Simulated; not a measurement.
Single-point calculation of HfS₂

The run: single-point calculation of HfS₂ (P-3m1, 3 atoms in the cell). Method and program: DFT, PBE, plane waves, norm-conserving potentials, spin-orbit coupling.

The structure derives from a Materials Project entry.

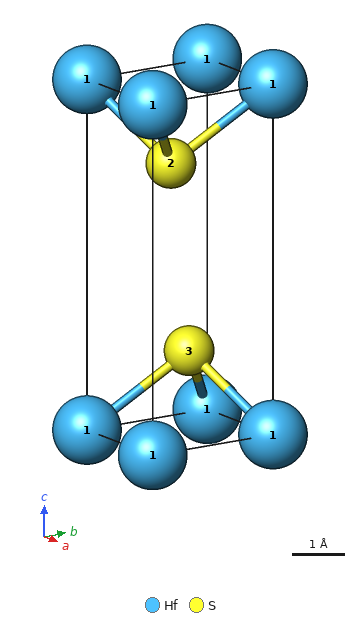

**Figure 1.** The input geometry (ball-and-stick view of the cell of the calculation, seen slightly off an axis; atoms are numbered from 1 in the order of the input). Near neighbours in the crystal (not all of them lie inside the picture): Hf has 6 S at 2.56 Å; S has 3 Hf at 2.56 Å.

### Input
```yaml
crystal:
  lattice:
    - [3.6514093891, 0.0, 0.0]
    - [-1.8257046945, 3.1622132906, 0.0]
    - [0.0, 0.0, 6.8573446975]
  atoms:
    - { symbol: Hf, position: [0.0, 0.0, 0.0] }
    - { symbol: S, position: [0.6666666667, 0.3333333333, 0.7890123694] }
    - { symbol: S, position: [0.3333333333, 0.6666666667, 0.2109876306] }
basis:
  ecutwfc: 420
kpoints:
  mp_grid: { grid: [12, 12, 4] }
hamiltonian:
  xc: pbe
  pseudopotentials: { kind: nc }
scf:
  occupations: { method: gaussian, width: 0.02 }
  max_iter: 60
output:
  forces: true
  eigenvalues: true
  stress: true
magnetization:
  spin_polarized: true
  spin_orbit: true
```

Hardware: 1 thread of Intel Xeon (Granite Rapids), 192 GiB of memory available, shared host.

Run as:
```bash
dft run input.yaml --threads 1 --pin off --max-ram 2560MiB --backend cpu --events-out ev --progress --plain --runs-dir out
```

### The program's output
```
Error: 2 input errors — fix all and re-run
  1. inconsistent input (magnetization.spin_orbit, magnetization.noncollinear): true requires noncollinear: true — spin–orbit coupling acts on 2-spinor wavefunctions; set both flags
  2. inconsistent input (magnetization.spin_orbit, hamiltonian.pseudopotentials.kind): true requires a fully-relativistic hamiltonian.pseudopotentials.kind (nc_fr or paw_fr), or kind: all_electron without datasets and paw, which then solves Dirac's equation on LAPW. paw_fr resolves this project's PAW files (source: dft) by j as it reads them
```

### Outcome

```csv
quantity,value
outcome,refused by the program
space group (tolerance 0.01 Å),P-3m1 (164)
```

This input holds a deliberate fault: spin-orbit coupling on scalar files (`magnetization` and `hamiltonian.pseudopotentials`). The program refused the input: “2 input errors — fix all and re-run 1. inconsistent input (magnetization.spin_orbit, magnetization.noncollinear): true requires noncollinear: true — spin–orbit coupling acts on 2-spinor wavefunctions; set both flags 2 …”

Time and hardware: the run behind this (3 atoms in its input) lasted 0.03 s of wall time on one thread of Intel Xeon 6975P-C (Granite Rapids). The machine was shared with other jobs. The program was a development build.
